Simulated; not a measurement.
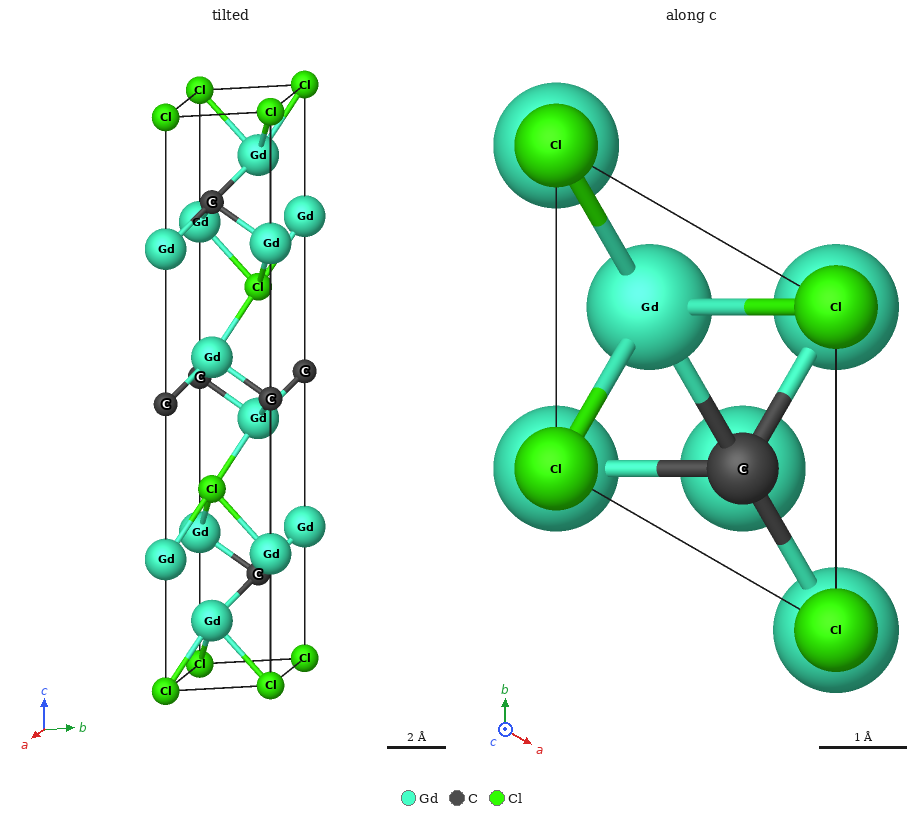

Structure drawing (ball-and-stick), viewed slightly off an axis and along the c axis. One conventional unit cell is framed, with atoms on its boundary repeated.

> Determine the stoichiometry.

Gd$_{2}$CCl. The cell holds 6 Gd, 3 C, 3 Cl, counting shared atoms by their share.

> Which Bravais lattice does it have?

Rhombohedral (trigonal R) lattice; the crystal system is trigonal.

> Space group?

R-3m (No. 166), with Gd on 6c, C on 3b and Cl on 3a.

> Describe the bonded network.

The bonds build a three-dimensional framework.

Source of the structure: a structure listed in the Materials Project. The cell was then strained or its atoms displaced on purpose. A calculation with the program used it as input.

Time and hardware: the run behind this (4 atoms in its input) took 4.8 s on 2 threads of Intel Xeon 6975P-C (Granite Rapids), with a peak memory of 0.55 GiB. The host was shared, so the time is rough. The program was a development build.
